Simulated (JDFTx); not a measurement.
# Ba: 7 runs along one coordinate

System: Ba (Fm-3m, 1 atom in the cell).
Method: Kohn-Sham DFT of a periodic cell, PBE, PseudoDojo-SR-PBE-0.5-standard, no spin polarisation (JDFTx 1.7.0 (patched build)).

The 7 runs differ only in the geometry, by an even scaling of the cell at fixed fractional positions. The structure derives from a Materials Project entry.

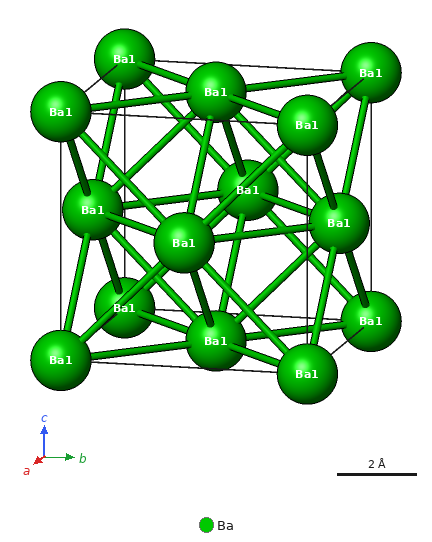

Figure 1. The structure of run 4 (ball-and-stick view of the cell 4 times as large as that of the calculation, set on its symmetry axes, seen slightly off an axis; atoms are numbered from 1 in the order of the input).

**Input of run 4**
```
lattice \
    0.0000000000     6.1088515080     6.1088515080 \
    6.1088515080     0.0000000000     6.1088515080 \
    6.1088515080     6.1088515080     0.0000000000
coords-type Lattice
ion Ba     0.0000000000     0.0000000000     0.0000000000 1

ion-species pseudo/Ba.upf
elec-cutoff 22
elec-ex-corr gga-PBE
kpoint-folding 7 7 7
elec-smearing Fermi 0.0018374661
elec-n-bands 10
electronic-SCF nIterations 100 energyDiffThreshold 1e-08
electronic-minimize nIterations 30 energyDiffThreshold 1e-7
forces-output-coords Cartesian

dump-name run.$VAR
dump End Ecomponents EigStats BandEigs Kpoints Forces Stress ElecDensity Dtot KEdensity
```

Command:
```bash
jdftx -c 1 -i Ba.in -o Ba.out
```

Lattice vectors (Å) and fractional positions of run 4:
```
   0.000000    3.232665    3.232665
   3.232665    0.000000    3.232665
   3.232665    3.232665    0.000000
Ba  0.000000  0.000000  0.000000
```

Run 2 differs from it as follows:
```diff
-    0.0000000000     6.1088515080     6.1088515080 \
-    6.1088515080     0.0000000000     6.1088515080 \
-    6.1088515080     6.1088515080     0.0000000000
+    0.0000000000     6.0262893397     6.0262893397 \
+    6.0262893397     0.0000000000     6.0262893397 \
+    6.0262893397     6.0262893397     0.0000000000
```

**Results, with one run withheld**

| run | volume per atom (Å³) | free energy per atom, from the lowest run given (meV) | pressure (GPa) |
| --- | --- | --- | --- |
| 1 | 63.510 | 0.00 | 0.17 |
| 2 | 64.861 | ? | ? |
| 3 | 66.212 | 0.12 | −0.19 |
| 4 | 67.563 | 2.38 | −0.36 |
| 5 | 68.915 | 5.94 | −0.50 |
| 6 | 70.266 | 10.72 | −0.64 |
| 7 | 71.617 | 16.62 | −0.77 |

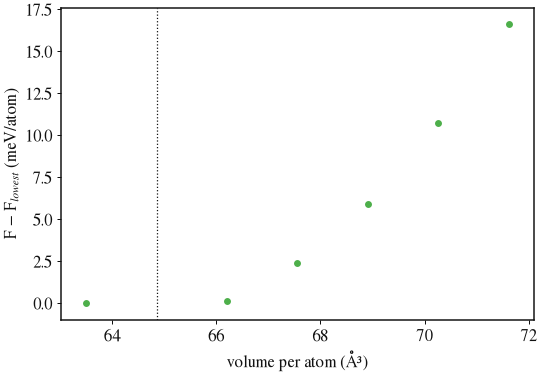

Figure 2. Free energy per atom of the runs given; the dotted line marks run 2.

What should run 2 give?

A cubic polynomial in V^(−2/3) (the Birch–Murnaghan form), fitted to the 6 runs given, misses them by at most 0.01 meV per atom. With x = V^(−2/3) − 0.06007 Å⁻², it reads F = 3.1992 − 4106.5 x + 1.0981e+06 x² − 1.0224e+07 x³ (meV per atom). At run 2 it gives −0.71 meV per atom, and the run itself gives −0.70. The slope of the fit gives a pressure −dF/dV of −0.01 GPa there, and the run prints −0.02 GPa. The fit has its minimum at 64.789 Å³ per atom, where V d²F/dV² gives 8.78 GPa: the bulk modulus at this level, since symmetry fixes the shape and the positions.

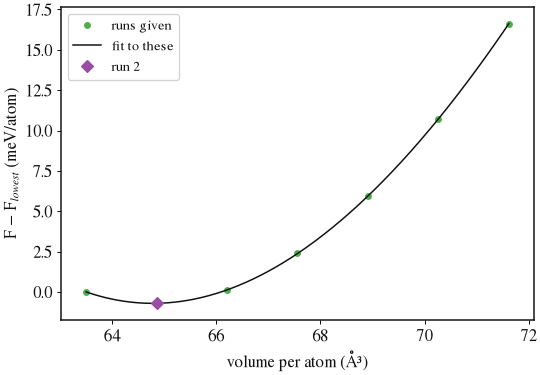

Figure 3. The fit and the withheld run.

**Some lines of the output (run 2)**
```
[...]
unit cell volume = 437.703
     Etot =      -25.6887200321794573
        F =      -25.6891546106400277
	HOMO-LUMO gap: +0.001158
	Optical gap  : +0.014385 at state 12 ( [ +0.000000 +0.285714 -0.428571 ] spin 0 )
```

Timing: 7 timed runs behind this (PBE equation of state) needed 18 to 37 s of wall time each (median 36 s), on one thread of Intel Xeon 6975P-C (Granite Rapids). The hosts were shared, so the times are rough.
